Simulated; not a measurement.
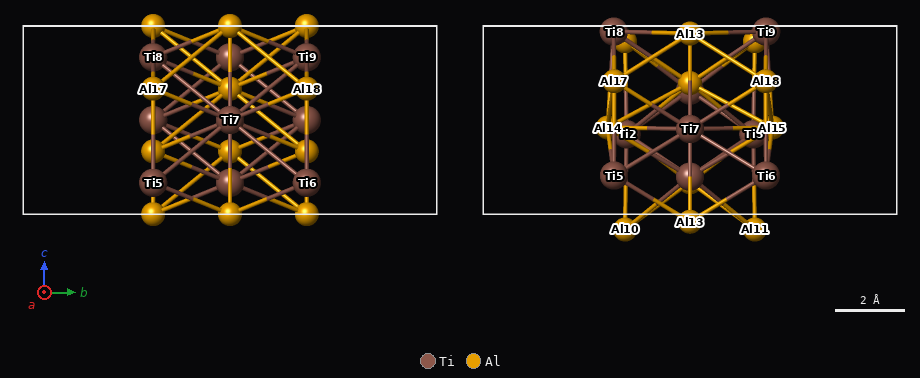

Two geometries of a wire of composition TiAl, drawn at one scale. One is the start of a relaxation, the other its converged end. Style: ball-and-stick. Shown: the cell of the calculation, with the vacuum cut short, along the a axis.

The calculation used an electronic-structure code, DFT PBE, scalar-relativistic, plane waves, PAW. Settings: plane-wave cutoff 420 eV; k-point mesh 1 × 1 × 10; occupations gaussian; smearing width 0.05 eV; no spin polarisation; cell relaxed at fixed a, b, alpha, beta, gamma; force threshold 0.02 eV/Å; at most 45 steps.

### Which one is relaxed?

The right one is the relaxed one. Case: wire along [1 1 1], 18 atoms a period. The atom that moves furthest relative to the centre of the atoms is a Ti atom (0.98 Å). Largest moves by element: Ti 0.98 Å, Al 0.92 Å. The lattice vectors keep their values. Some distances before and after: Ti–Ti 3.186 → 4.131 Å, Ti–Ti 3.186 → 3.985 Å, Ti–Ti 3.186 → 3.919 Å, Ti–Ti 3.186 → 2.612 Å. Bond angles that change, for instance: Ti–Al–Ti 180.0° → 140.9°, Ti–Al–Ti 109.5° → 82.1°, Ti–Al–Ti 109.5° → 83.8°. After 11 accepted moves (12 points after the start) the energy has fallen by 2.855 eV per cell of the calculation. The largest force component goes from 1.3 to 0.015 eV/Å. At 1 point the geometry stayed and the basis and grid were re-selected for the new cell (energy shift of less than 0.05 meV per cell of the calculation at most each time). The run took 5.1 min on 4 threads of Arm Neoverse V2, on a shared host, peak memory 2.4 GiB.

Limits of the set-up: the k-point mesh may be coarse for a cell with partly filled bands.
